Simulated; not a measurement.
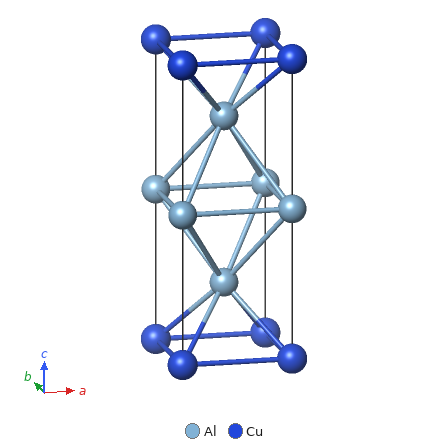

System: Al₃Cu, space group P4/mmm (No. 123). The picture shows the conventional cell.

Structure:
```yaml
crystal:
  lattice:
    - [2.77380, 0.00000, 0.00000]
    - [0.00000, 2.77380, 0.00000]
    - [0.00000, 0.00000, 7.59190]
  atoms:
    - { symbol: Al, position: [0.00000, 0.00000, 0.50000] }
    - { symbol: Al, position: [0.50000, 0.50000, 0.22260] }
    - { symbol: Al, position: [0.50000, 0.50000, 0.77740] }
    - { symbol: Cu, position: [0.00000, 0.00000, 0.00000] }
```

Computed with an electronic-structure code: volume, enthalpy and cell of a crystal along a series of hydrostatic pressures at zero temperature, keeping its symmetry; changes are against the given cell; the k mesh follows the cell and the gap; plane waves with PAW datasets, Γ-centred k mesh. Level: r2SCAN, no spin polarisation.

wave cutoff 500 eV; occupations Gaussian; k mesh at zero pressure 16×16×6; smearing width at zero pressure 0.1 eV.

Predict the volume change against applied pressure. The applied pressure takes the values −3, 0, 3, 8, 15, 30, 60 GPa.

The volume change falls from 3.05 % at applied pressure −3 GPa to −25.78 % at 60 GPa. The solid is metallic at every point.

| applied pressure (GPa) | volume change (%) |
| --- | --- |
| −3 | 3.05 |
| 0 | 0.00 |
| 3 | −2.61 |
| 8 | −6.28 |
| 15 | −10.46 |
| 30 | −17.14 |
| 60 | −25.78 |

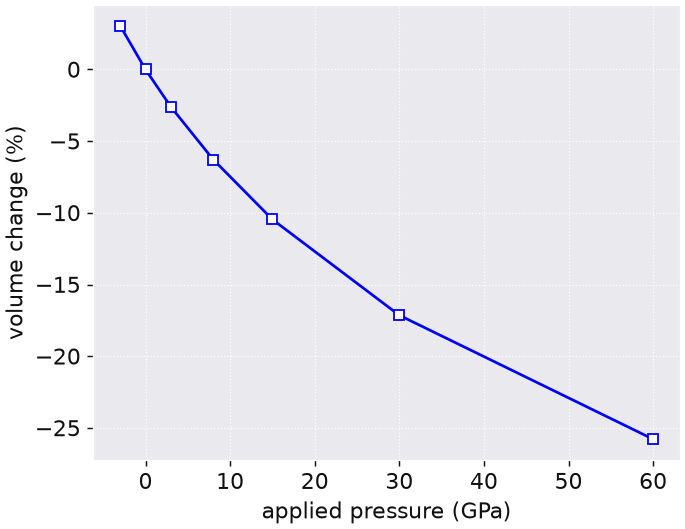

Time and hardware: 7 timed runs behind this (inputs of 4 atoms) took 41 s to 1.7 min of wall time each (median 76 s), on one thread of AMD EPYC 9R45 (Zen 5) or Arm Neoverse V2. Among them: r2SCAN cell relaxation, 41 s. Launch command: `dft run input.yaml --threads 1 --pin off --max-ram 2560MiB --backend cpu --events-out ev --progress --plain --runs-dir out`. The hosts were shared, so the times are rough. The program was a development build.
